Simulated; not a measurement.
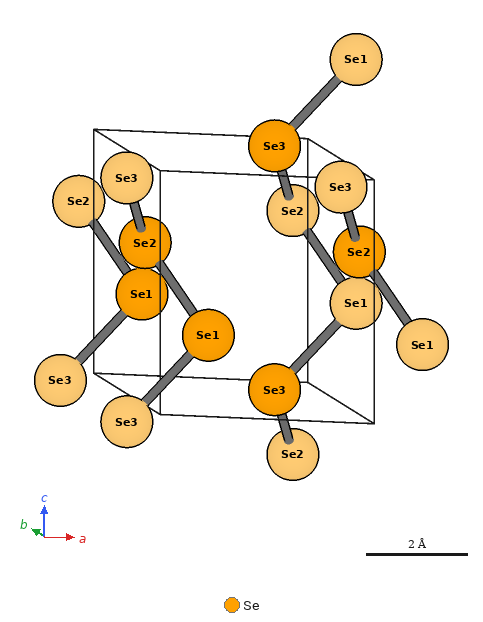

Fig. 1: The input geometry (ball-and-stick view of the cell of the calculation, seen slightly off an axis; neighbours outside the cell are drawn fainter; atoms are numbered from 1 in the order of the input). Near neighbours in the crystal (not all of them lie inside the picture): Se has 2 Se at 2.38 Å.

## Field-gradient calculation, with input and output: Se

The run: field-gradient calculation of Se (P3₁21, 3 atoms in the cell). Method and program: DFT, PBEsol, PAW with the program's default frozen-core files, scalar-relativistic, no spin polarisation.

The structure derives from an entry of the Crystallography Open Database. It belongs to a series of runs on one base structure; here: volume scaled by 1.01, PAW files. Figures and captions count atoms from 1; the log counts them from 0 in places.

## Log
```
Engine: dft, aarch64-unknown-linux-gnu
Pseudopotentials: kind: paw
Pseudopotential: Se, paw, valence charge 16, recommended cutoff 420 eV (normal), Se.paw
Functional definition: PBEsol
  exchange = pbesol_x
  correlation = pbesol_c
Crystal: 3 atoms, lattice volume = 82.600 Å³
Basis set: ecut = 420 eV, 1607 PW (Γ), exchange–correlation on 60×60×72 points (8 copies of the dense FFT grid, shifted against one another)
Bands: 29, of which v1, the nominal top of the filled ones, is band 24 counted from 1 (23 counted from 0)
Symmetry: 6 space group operations
Space group: P3121 (ITA 152), of the structure as read, at distance tolerance 4.4e-5 Å
k-points: 27 of 180 (time reversal used)
Non-local potential: Se, projectors of the file, l = 0: 2, l = 1: 2, l = 2: 3, l = 3: 1
PAW form: soft (Blöchl's): semilocal exchange-correlation on the pseudo side does not see the compensation charge
PAW frozen core: Se, regenerated for the run's functional, and the local potential with it (the file was generated under x = pbe(κ = 0.804, μ = 0.2195149727645171), c = pbe(β = 0.06672455060314922))
PAW one-centre angular grid: Se, 590 points (default); XC on 64 Gauss nodes
Initial density: superposition of atomic densities (neutral atoms: chi_scale 0, normalization atom), corrected by the library's trained network
Initial wavefunctions: pseudopotential atomic-orbital guess
Functional: x = pbesol(κ = 0.804, μ = 0.12345679012345678), c = pbesol(β = 0.046)
SCF iter   1: F=—  HF=-16272.549136 eV  |F-HF|=—  |Δ(HF+E_count)|=         —  Δρ=2.18e-3  dr2=2.93e-3  ethr=1.77e-3  ⟨swp⟩=6.2  Hψ=3373  notcnv=0
preconditioner: auto → Resta (q_TF=auto, 2.492 Å⁻¹)  ε∞=3.8  [insulator: Δε(μ)=1.233 eV  Ē_g=10.339 eV  σ=0.030 eV  W_gap=1.00  n_scr=20 (ndim 8)  ℏωp=17.3 eV  f_vac=0.099  D(μ)=0.00/eV (n_scr^D=0)  ε∞_Penn≈3.8]
SCF iter   2: F=—  HF=-16272.548882 eV  |F-HF|=—  |Δ(HF+E_count)|=   2.54e-4  Δρ=1.29e-3  dr2=1.06e-3  ethr=6.10e-6  ⟨swp⟩=3.0  Hψ=1729  notcnv=0  defer=23
SCF iter   3: F=—  HF=-16272.549349 eV  |F-HF|=—  |Δ(HF+E_count)|=   4.67e-4  Δρ=2.39e-4  dr2=6.67e-5  ethr=2.21e-6  ⟨swp⟩=2.0  Hψ=1115  notcnv=0  defer=23
SCF iter   4: F=—  HF=-16272.549414 eV  |F-HF|=—  |Δ(HF+E_count)|=   6.56e-5  Δρ=7.97e-5  dr2=7.98e-6  ethr=1.39e-7  ⟨swp⟩=2.0  Hψ=962  notcnv=0  defer=23
SCF iter   5: F=—  HF=-16272.549426 eV  |F-HF|=—  |Δ(HF+E_count)|=   1.15e-5  Δρ=1.90e-5  dr2=3.05e-7  ethr=1.66e-8  ⟨swp⟩=2.0  Hψ=1003  notcnv=0  defer=23
SCF iter   6: F=-16272.549426 eV  HF=-16272.549426 eV  |F-HF|=2.97e-8  |Δ(HF+E_count)|=   5.90e-7  Δρ=5.42e-6  dr2=1.89e-8  ethr=2.08e-10  ⟨swp⟩=11.1  Hψ=6722  notcnv=0
SCF 1 converged in 6 iterations: F = -16272.549426 eV  dr2 = 1.89e-8
  Residual-converged pass: ⟨swp⟩=1.1  Hψ=893  notcnv=0  max |occ|·‖R‖ = 7.0e-9 eV (tolerance 1.0e-8 eV)  dr2=1.89e-8  dr2_onsite=3.81e-8  max |Δocc| = 4.9e-22
  greatest PAW one-centre occupation: 1.000 electrons in one spin orbital (limit 2), on the Se atom at site 2 (counted from 0), in its partial waves of l = 2
```

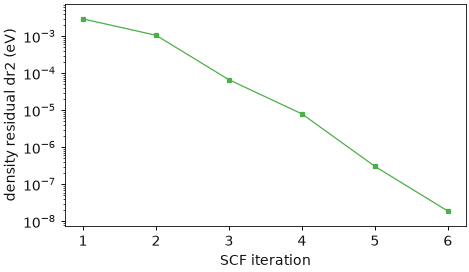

Fig. 2: Convergence of the self-consistent field: density residual dr2 against the SCF iteration. The residual falls at every step.

```
SCF converged after 6 iterations
Free energy (F): -16272.549426 eV
Harris-Foulkes:  -16272.549426 eV  (|F-HF|=2.97e-8)
Internal energy: -16272.549426 eV  (E = F + TS)
E sigma→0 (E₀):  -16272.549426 eV
Fermi energy:    7.174273 eV
--- Per-component energies (eV) ---
  E_band       = -1238.784098
  E_kinetic    = 351.178541
  E_local      = -7774.692152  (includes V_loc(G=0)·N_el)
  E_nonlocal   = -1774.045916
  E_hartree    = 3800.398292
  E_xc         = -307.774665
  E_vxc        = -291.240481  (∫ρ·V_xc dr)
  E_paw        = -5605.557766  (= ΣΔE_a)
  E_vpaw       = 649.214956  (= ΣTr[D̂ρ^β])
  E_aug_tail   = -0.001813  (compensation charges beyond the density's cutoff)
  E_ewald      = -4965.079297
  E_core_change = 3.025351  (= ΣΔE_core)
  E_smearing   = -0.000000  (= −TS)
  E_closure    = 0.000000  (closes the sum)
  Σ components = -16272.549426   (vs F -16272.549426, Δ=0.00e0)
--- Forces (eV/Å), atoms counted from 1 ---
  atom   1  Se     0.18342561     0.00000000     0.00000000
  atom   2  Se    -0.09171280     0.15885124    -0.00000000
  atom   3  Se    -0.09171280    -0.15885124     0.00000000
  max |Σ_I F_I| component: 2.78e-17 eV/Å
--- Stress (GPa, compression-positive) ---
       -0.747870       0.000000      -0.000000
       -0.000000      -0.747870       0.000000
       -0.000000       0.000000       0.346564
  P = ⅓ Tr σ = -0.3831 GPa (-3.831 kbar)
--- PAW observables at the nuclei: V_zz in 10²¹ V/m², potentials from the cell's mean, atoms counted from 1 ---
  atom   1  Se V_zz =   -51.017170   η = 0.3322   by run symmetry: allowed
            electrostatic potential = -4707.317306 V   contact ρ = 262420.744393 e/Å³
  atom   2  Se V_zz =   -51.017170   η = 0.3322   by run symmetry: allowed
            electrostatic potential = -4707.317306 V   contact ρ = 262420.744392 e/Å³
  atom   3  Se V_zz =   -51.017170   η = 0.3322   by run symmetry: allowed
            electrostatic potential = -4707.317306 V   contact ρ = 262420.744392 e/Å³
--- Band table (eV; the first three rows and the last of 27) ---
  k-point 0: bands = ["-41.6510", "-41.6510", "-41.6146", "-41.6087", "-41.6087", "-41.5623", "-41.4369", "-41.4320", "-41.4320", "-41.3879", "-41.3879", "-41.3847", "-41.3588", "-41.3332", "-41.3332", "-9.1550", "-5.0858", "-5.0858", "2.8060", "2.8060", "2.8922", "4.6121", "4.6121", "6.2393", "8.4608", "8.4608", "8.7482", "12.5736", "13.0150"]
  k-point 1: bands = ["-41.6625", "-41.6373", "-41.6155", "-41.6126", "-41.6021", "-41.5667", "-41.4367", "-41.4339", "-41.4303", "-41.3891", "-41.3868", "-41.3848", "-41.3567", "-41.3382", "-41.3299", "-8.9673", "-6.3803", "-3.8481", "2.3398", "2.9938", "3.0929", "4.6549", "4.9552", "5.9498", "8.1430", "8.2039", "8.4011", "13.4050", "13.4691"]
  k-point 2: bands = ["-41.6688", "-41.6256", "-41.6187", "-41.6145", "-41.5916", "-41.5782", "-41.4362", "-41.4353", "-41.4292", "-41.3898", "-41.3858", "-41.3852", "-41.3512", "-41.3445", "-41.3283", "-8.4143", "-7.5295", "-3.0083", "1.8820", "3.2031", "3.2610", "4.9041", "5.3527", "5.4421", "7.7655", "7.9101", "7.9170", "12.9051", "13.6056"]
  k-point 26: bands = ["-41.6688", "-41.6253", "-41.6185", "-41.6145", "-41.5917", "-41.5782", "-41.4364", "-41.4353", "-41.4290", "-41.3902", "-41.3857", "-41.3849", "-41.3524", "-41.3452", "-41.3268", "-7.9495", "-7.1943", "-4.0793", "1.0173", "1.4425", "2.0748", "5.2764", "6.0567", "6.4917", "7.9420", "9.3141", "9.4587", "13.1152", "14.4321"]
```

## File rho_z.tsv
```
# z_ang	rho[e/angstrom^3]
# format = dft-planar-average/11
# lattice	4.380705703	0.000000000	0.000000000
# lattice	-2.190352852	3.793802425	0.000000000
# lattice	0.000000000	0.000000000	4.970057264
# sites	3
# site	34	0.987411065	0.000000000	1.656685755
# site	34	-0.493705533	0.855123067	3.313371509
# site	34	1.696647319	2.938679359	0.000000000
0.000000	1.191757e0
0.138057	1.043932e0
0.276114	7.297116e-1
0.414171	4.584147e-1
0.552229	3.053601e-1
0.690286	2.409945e-1
0.828343	2.247811e-1
0.966400	2.409945e-1
1.104457	3.053601e-1
1.242514	4.584147e-1
1.380571	7.297116e-1
1.518629	1.043932e0
1.656686	1.191757e0
1.794743	1.043932e0
1.932800	7.297116e-1
2.070857	4.584147e-1
2.208914	3.053601e-1
2.346971	2.409945e-1
2.485029	2.247811e-1
2.623086	2.409945e-1
2.761143	3.053601e-1
2.899200	4.584147e-1
3.037257	7.297116e-1
3.175314	1.043932e0
3.313372	1.191757e0
3.451429	1.043932e0
3.589486	7.297116e-1
3.727543	4.584147e-1
3.865600	3.053601e-1
4.003657	2.409945e-1
4.141714	2.247811e-1
4.279772	2.409945e-1
4.417829	3.053601e-1
4.555886	4.584147e-1
4.693943	7.297116e-1
4.832000	1.043932e0
```

## File v_z.tsv
```
# z_ang	v_es[eV]	v_tot[eV]
# format = dft-planar-average/11
# xc	pbesol
# density_cutoff_ev	1680
# datasets	Se=:simpson_from_first_knot:soft:shift=-935943
# lattice	4.380705703	0.000000000	0.000000000
# lattice	-2.190352852	3.793802425	0.000000000
# lattice	0.000000000	0.000000000	4.970057264
# sites	3
# site	34	0.987411065	0.000000000	1.656685755
# site	34	-0.493705533	0.855123067	3.313371509
# site	34	1.696647319	2.938679359	0.000000000
0.000000	5.867421e0	-3.523153e0
0.138057	5.864886e0	-3.484215e0
0.276114	5.865764e0	-3.372926e0
0.414171	5.883218e0	-3.213538e0
0.552229	5.965100e0	-3.009902e0
0.690286	6.100799e0	-2.808828e0
0.828343	6.163308e0	-2.729701e0
0.966400	6.100799e0	-2.808828e0
1.104457	5.965100e0	-3.009902e0
1.242514	5.883218e0	-3.213538e0
1.380571	5.865764e0	-3.372926e0
1.518629	5.864886e0	-3.484215e0
1.656686	5.867421e0	-3.523153e0
1.794743	5.864886e0	-3.484215e0
1.932800	5.865764e0	-3.372926e0
2.070857	5.883218e0	-3.213538e0
2.208914	5.965100e0	-3.009902e0
2.346971	6.100799e0	-2.808828e0
2.485029	6.163308e0	-2.729701e0
2.623086	6.100799e0	-2.808828e0
2.761143	5.965100e0	-3.009902e0
2.899200	5.883218e0	-3.213538e0
3.037257	5.865764e0	-3.372926e0
3.175314	5.864886e0	-3.484215e0
3.313372	5.867421e0	-3.523153e0
3.451429	5.864886e0	-3.484215e0
3.589486	5.865764e0	-3.372926e0
3.727543	5.883218e0	-3.213538e0
3.865600	5.965100e0	-3.009902e0
4.003657	6.100799e0	-2.808828e0
4.141714	6.163308e0	-2.729701e0
4.279772	6.100799e0	-2.808828e0
4.417829	5.965100e0	-3.009902e0
4.555886	5.883218e0	-3.213538e0
4.693943	5.865764e0	-3.372926e0
4.832000	5.864886e0	-3.484215e0
```

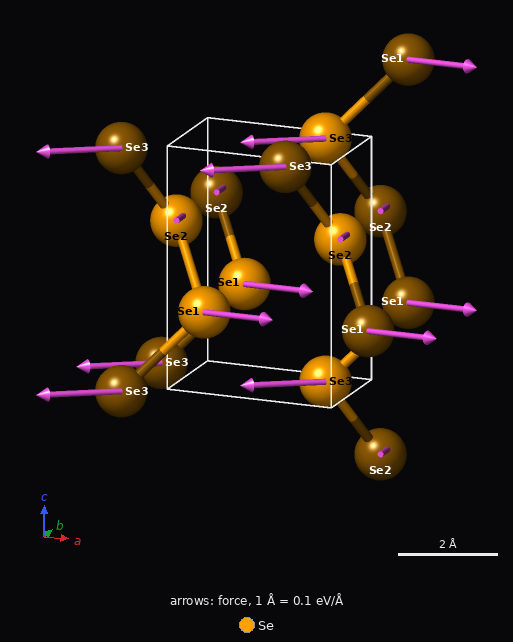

Fig. 3: Forces on the atoms as pink arrows (ball-and-stick view of the cell of the calculation, seen slightly off an axis; neighbours outside the cell are drawn fainter; atoms are numbered from 1 in the order of the input). The largest act on all 3 Se atoms (0.18 eV/Å). The geometry is not a stationary point of this energy.

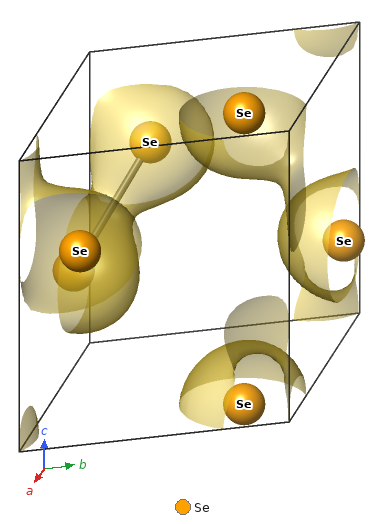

Fig. 4: Isosurface of the valence pseudo-density at 0.5 e/Å³ (yellow), seen at an oblique angle. Sticks mark near contacts. The outline is the cell set on symmetry axes. At this value the density is joined into chains; it holds about 80 % of the electrons treated as valence. On the grid the lowest density along these lines, outside the cores, is 0.64 e/Å³ (Se–Se, 2.38 Å). The fields are those of the smooth PAW valence density.

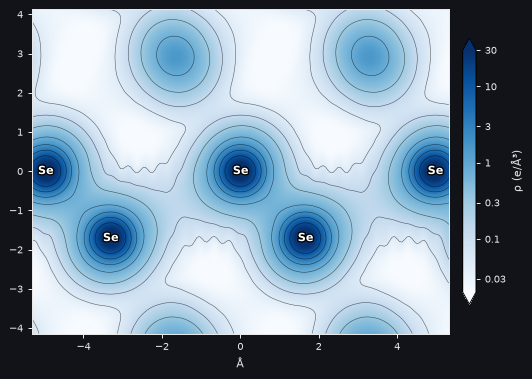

Fig. 5: Valence charge density (pseudo) on the (110) plane of the conventional cell. Atoms in the plane: Se. Se–Se (2.38 Å): ρ is about 0.65 e/Å³ halfway. Away from the nuclei the density in this plane falls to 0.02 e/Å³ at its lowest.

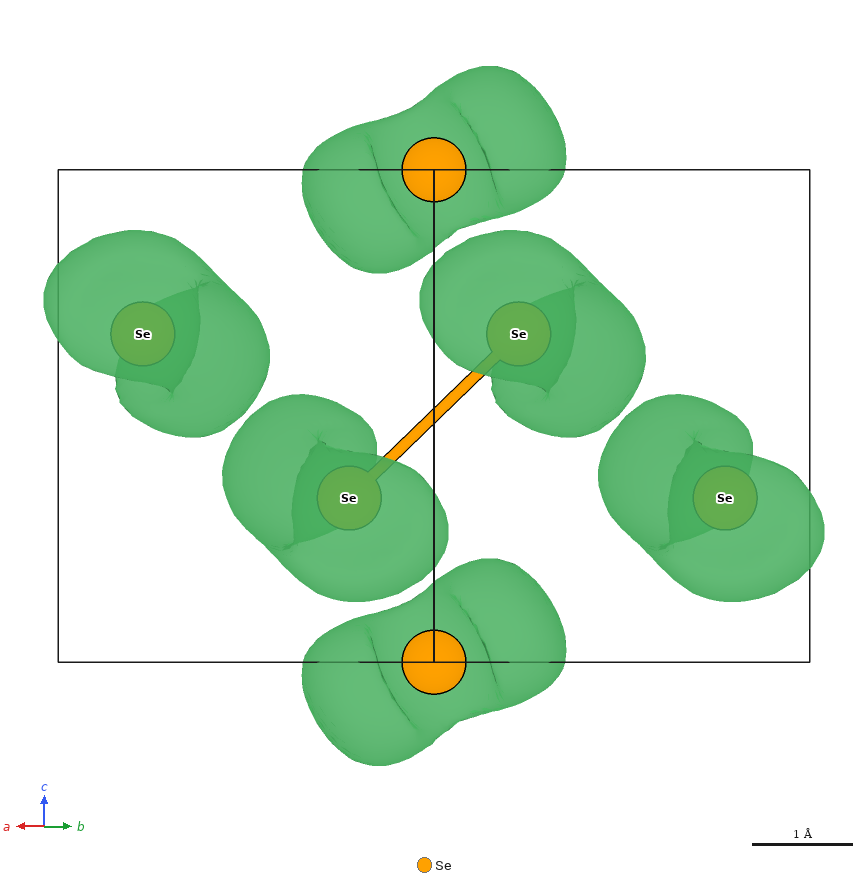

Fig. 6: Isosurface of the electron localisation function at 0.75 (green), seen along [110]. Only the valence region is drawn (cores and ρ < 0.01 e/Å³ removed). Sticks mark near contacts. The outline is the cell set on symmetry axes. Values along some short contacts: Se–Se (2.38 Å): the ELF peaks at about 0.70 between the atoms.

The run was set up as follows.

## Input
```yaml
crystal:
  lattice:
    - [4.3807057031, 0.0, 0.0]
    - [-2.1903528516, 3.7938024255, 0.0]
    - [0.0, 0.0, 4.9700572638]
  atoms:
    - { symbol: Se, position: [0.2254, 0.0, 0.3333333333] }
    - { symbol: Se, position: [0.0, 0.2254, 0.6666666667] }
    - { symbol: Se, position: [0.7746, 0.7746, 0.0] }
kpoints:
  mp_grid: { grid: [6, 6, 5] }
scf:
  occupations: { method: fermi_dirac, width: 0.03 }
hamiltonian:
  xc: pbesol
  pseudopotentials: { kind: paw }
output:
  forces: true
  stress: true
  eigenvalues: true
  efg: { contact_densities: true }
  write_density: true
  write_potential: true
  elf: true
  volumetric_format: npy
```

Launch command:
```bash
dft run input.yaml --threads 1 --pin off --max-ram 6144MiB --backend cpu --events-out ev --progress --plain --runs-dir out
```

## Key numbers

- outcome: converged
- space group (tolerance 0.01 Å): P3₁21 (152)
- electrons treated: 48
- free energy: −16272.5494 eV
- Fermi energy: 7.174 eV
- gap on the k-point mesh: 1.24 eV
- pressure: −0.38 GPa
- field gradient V_zz (10²¹ V/m²): Se −51.02, Se −51.02, Se −51.02
- largest force (length of the vector): 0.183 eV/Å
- hardware: 1 thread of Arm Neoverse V2, 24 GiB of memory available, shared host
- wall time: 7.7 s
- peak memory: 0.34 GiB
